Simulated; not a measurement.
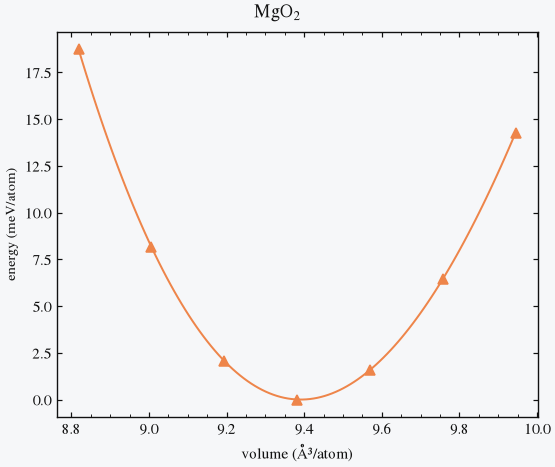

The plot gives the computed energy against volume for MgO₂, space group Pa-3 (No. 205).

Starting cell:
```
Mg O
1.0
     4.82861    0.00000    0.00000
     0.00000    4.82861    0.00000
     0.00000    0.00000    4.82861
Mg O
4 8
Direct
  0.00000 0.00000 0.00000
  0.50000 0.00000 0.50000
  0.50000 0.50000 0.00000
  0.00000 0.50000 0.50000
  0.58942 0.91058 0.08942
  0.91058 0.08942 0.58942
  0.08942 0.58942 0.91058
  0.41058 0.41058 0.41058
  0.58942 0.58942 0.58942
  0.91058 0.41058 0.08942
  0.08942 0.91058 0.41058
  0.41058 0.08942 0.91058
```

Calculation: plane-wave DFT, no spin polarisation; energies at scaled volumes of the given cell, shape and fractions fixed, counted from the fit's minimum, third-order Birch-Murnaghan fit. Level: r2SCAN.

```csv
setting,value
k mesh,6×6×6
occupations,Fermi–Dirac
smearing width,0.05 eV
potentials,built-in PAW
wave cutoff,500 eV
density cutoff,2000 eV
```

This calculation gives: equilibrium volume 9.39 Å³/atom and bulk modulus 155 GPa.

Now the level changes from r2SCAN to LDA. The second calculation uses wave cutoff 420.0 eV. How do these quantities change?

The equilibrium volume falls from 9.39 to 9.03 Å³/atom (−3.8 %) and the bulk modulus rises from 155 to 164 GPa (+5.8 %).

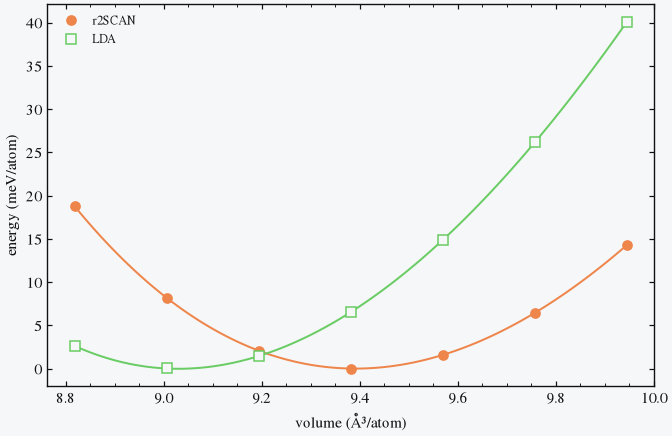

The two results together.

For both, limits of the calculation: the atomic fractions, and in a volume scan the shape, are frozen while scaling, which makes layered, chain and framework solids too stiff.

V0 and the bulk modulus come from third-order Birch–Murnaghan fits.

Wall-clock times with 12 atoms in the input: LDA single point (7 runs), 2.3 to 3.5 s each; r2SCAN single point (7 runs), 2.6 to 3.5 s each; LDA equation of state, 19 s; r2SCAN equation of state, 20 s. They ran on 2 threads of AMD EPYC 9R45 (Zen 5) or Intel Xeon Platinum 8488C (Sapphire Rapids). The times give a sense of scale, and aren't a controlled comparison. The hosts were shared, and the program was a development build.
